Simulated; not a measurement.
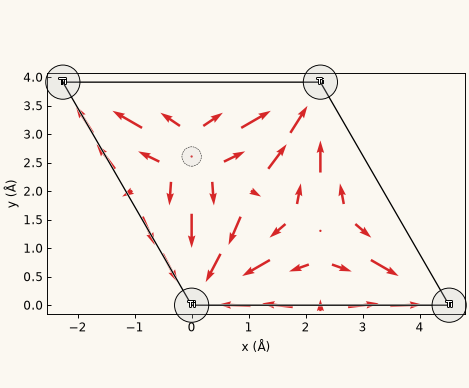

CO on a Ti(111) slab cut from the Im-3m phase, its upper half relaxed before the scan (6 atoms of substrate and one adsorbate in a 1 × 1 cell). 
- CO (O end down) is moved over the surface cell at a fixed height above a rigid substrate; the origin of the map has the adsorbate above Ti6; the height is held at 3.60 Å.
- Places are given modulo a cell vector. The map is drawn in real space over the plane of the surface.
- The scan uses a 6 × 6 grid; 10 points were computed and 26 follow by symmetry.
- With one adsorbate in each 1 × 1 cell, its nearest image is 4.5 Å away, so neighbouring adsorbates interact. At a fixed height the lowest place need not be the adsorption site. The runs have no spin polarisation; a magnetic state may lie lower.
- Computed with DFT PBE+D3(BJ), scalar-relativistic, plane waves, PAW. Settings: cutoff 420 eV, k-mesh 6×6×1, gaussian smearing 0.1 eV, no spin polarisation.

The picture shows arrows along the force (downhill), their lengths compressed, labelled circles for the atoms of the top layer and small ones for the second layer, the outline of one cell of the plane.

The arrows alone are given. Where is the energy lowest?

The arrows converge at the top site over a surface Ti atom, (0/6, 0/6) of the cell vectors (read from the interpolated surface).

The energy map of the same scan:

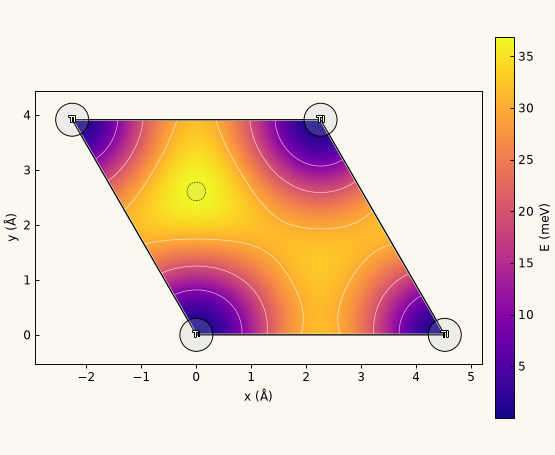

Energies are in meV, from the lowest grid point; between grid points the surface is interpolated.

PAW datasets: the set soft_1.

Run time: the run behind this (8 atoms in its input) took 9.7 min of wall time on one thread of AMD EPYC 7R43 (Zen 3). Launch command: `dft run input.yaml --threads 1 --pin off --max-ram 3072MiB --backend cpu --events-out ev --progress --plain --runs-dir out`. The host was shared with other jobs. The program was a development build.
